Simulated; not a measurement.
System: Mo.

```yaml
crystal:
  lattice:
    - [0.00000, 0.00000, -3.14200]
    - [0.00000, 3.14200, 0.00000]
    - [3.06345, 0.00000, 0.00000]
  atoms:
    - { symbol: Mo, position: [0.00000, 0.00000, 0.00000] }
    - { symbol: Mo, position: [0.50000, 0.50000, 0.50000] }
```

Space group I4/mmm; changed on purpose from its base cell (strain -0.0250 x Voigt [1, 0, 0, 0, 0, 0], atoms carried along); computed without spin polarisation.

Theory: DFT LDA, scalar-relativistic, plane waves, PAW.

What can the converged valence pseudo-density and electron localisation function tell about the bonding?

Answer. Mo–Mo (2.70 Å): the density is about 0.39 e/Å³ at the midpoint; the ELF is about 0.30 at the midpoint: no shared electron pair shows on this line.

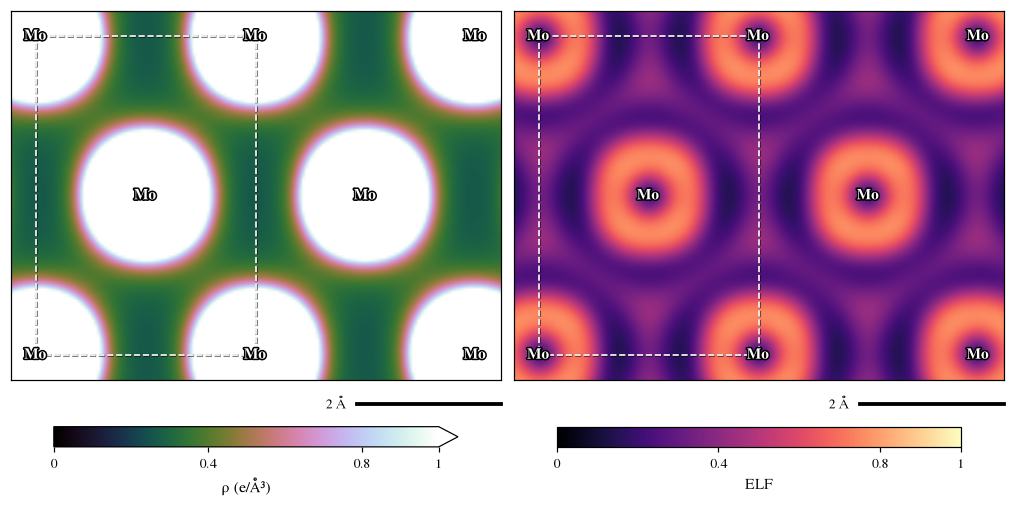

Computed valence pseudo-density and electron localisation function on the (110) plane of the conventional cell, in this order. 

The density is the valence pseudo-density of a PAW calculation; it isn't the true density close to the nuclei.

The LDA single point behind this took 15 s (wall time) on one thread of Intel Xeon at 2.7 GHz, with a peak memory of 0.52 GiB. The command was `dft run input.yaml --threads 1 --pin off --max-ram 2560MiB --backend cpu --events-out ev --progress --plain --runs-dir out`. The host was shared, so the time is rough. The program was a development build.
